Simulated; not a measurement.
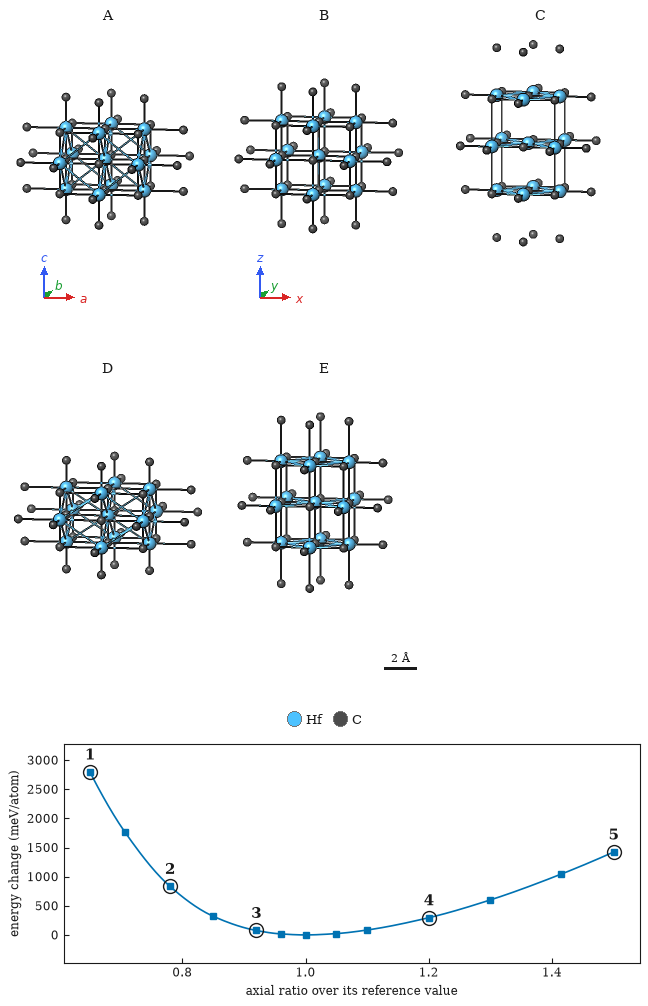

Energy scan for solid HfC (Fm-3m), in which the ratio of the cell's length along z to its lengths across, counted as 1 for the reference, is changed at fixed volume (a tetragonal or Bain path), with the atoms kept at their fractional coordinates. x, y and z are the Cartesian axes of the input. The frames are shuffled; the numbered points of the plot belong to them. A ball-and-stick model of the conventional cell (4 times the calculation's cell), seen along the b axis, with a slight tilt. Lengths and directions refer to the drawn axes.

All numbers below come from DFT PBEsol, scalar-relativistic, plane waves, PAW. Settings: plane-wave cutoff 420 eV; k-point mesh 20 × 20 × 20; occupations gaussian; smearing width 0.15 eV; no spin polarisation. Energies (free energies at the smearing named) are counted from the cell as listed in its source, which wasn't relaxed.

Question: Which frame belongs to which numbered point?

Answer: Point 1 is frame D (the relative ratio 0.65, 2797 meV/atom); 2 is frame A (the relative ratio 0.78, 833 meV/atom); 3 is frame B (the relative ratio 0.92, 77 meV/atom); 4 is frame E (the relative ratio 1.20, 295 meV/atom); 5 is frame C (the relative ratio 1.50, 1422 meV/atom). The lowest computed point lies at the relative ratio 1.00 (0 meV/atom). The end points stand at 2797 meV/atom (0.65) and 1422 meV/atom (1.50). The unrelaxed reference is under a pressure of −6.5 GPa. The distortion takes the space group from Fm-3m to I4/mmm. At the relative ratio 1.50 the cell of the drawing goes a 4.650 → 4.062 Å, b 4.650 → 4.062 Å, c 4.650 → 6.093 Å.

Cost: 13 of the runs behind this (PBEsol single point; inputs of 2 atoms) took 6.5 to 21 s of wall time each (median 17 s), on one thread of Arm Neoverse V1 or Arm Neoverse V2. Launch command: `dft run input.yaml --threads 1 --pin off --max-ram 2560MiB --backend cpu --events-out ev --progress --plain --runs-dir out`. The hosts were shared with other jobs. The program was a development build.
